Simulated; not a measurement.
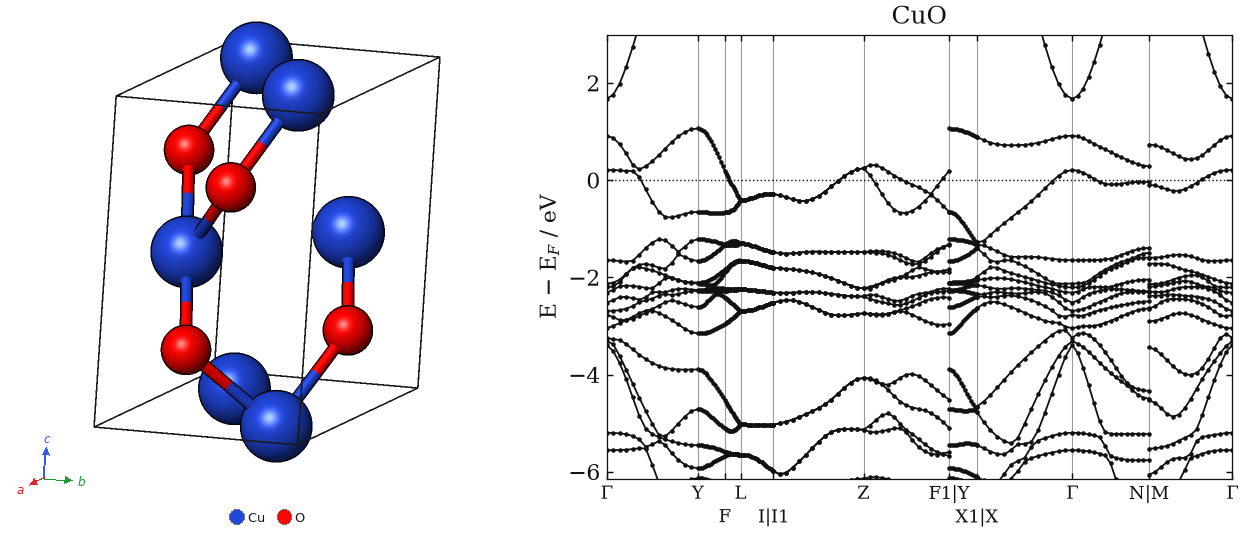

Band structure, beside the structure. Energies are counted from the Fermi level.

System: CuO, space group Cc (No. 9), 4 atoms in the primitive cell.

```cif
data_structure
_symmetry_space_group_name_H-M 'P 1'
_symmetry_Int_Tables_number 1
_cell_length_a 2.9040
_cell_length_b 2.9040
_cell_length_c 5.1321
_cell_angle_alpha 97.781
_cell_angle_beta 97.781
_cell_angle_gamma 72.316
_cell_volume 40.65
loop_
_atom_site_label
_atom_site_type_symbol
_atom_site_fract_x
_atom_site_fract_y
_atom_site_fract_z
_atom_site_occupancy
Cu1 Cu 0.49680 0.00320 0.50000 1
Cu2 Cu 0.00320 0.49680 0.00000 1
O1 O 0.40560 0.57140 0.75370 1
O2 O 0.57140 0.40560 0.25370 1
```

Computed with an electronic-structure code: PBE, JTH PAW, no spin polarisation, no spin-orbit coupling, 10×10×5 k mesh, 1380 eV cutoff, Fermi-Dirac smearing of 0.05 eV.

**Metal, semiconductor or insulator?**

A metal: 2 bands cross the Fermi level along this path.

**Which levels at Γ lie nearest to the Fermi level?**

At Γ the nearest levels lie 1.65 eV below and 0.21 eV above the Fermi level.

**On which lines of the path do bands cross the Fermi level?**

Bands cross the Fermi level on Γ–Y, F–L, I1–Z, Z–F1, X–Γ, Γ–N and M–Γ, and not on Y–F, L–I and Y–X1.

The run has no spin polarisation, though such a crystal can be magnetic. Semilocal functionals often make such compounds metallic where correlation or magnetic order opens a gap, which also shifts bond lengths. The cell is at 6 GPa in this functional. In reduced coordinates of the cell that was run, Y is (−0.5, −0.5, 0), F is (−0.525, −0.525, 0.326), L is (−0.5, −0.5, 0.5), I is (−0.634, −0.366, 0.5), I1 is (−0.366, 0.366, 0.5), Z is (0, 0, 0.5), F1 is (−0.475, −0.475, 0.674), X1 is (−0.613, −0.387, 0), X is (−0.387, 0.387, 0), N is (−0.5, 0, 0) and M is (−0.5, 0, 0.5).

The PBE band structure behind this (4 atoms in its input) took 72 s of wall time on 2 threads of Arm Neoverse V1, with a peak memory of 1 GiB. Launch command: `dft run input.yaml --threads 2 --pin off --max-ram 5632MiB --backend cpu --events-out ev --progress --plain --runs-dir out`. The host was shared with other jobs. The program was a development build.
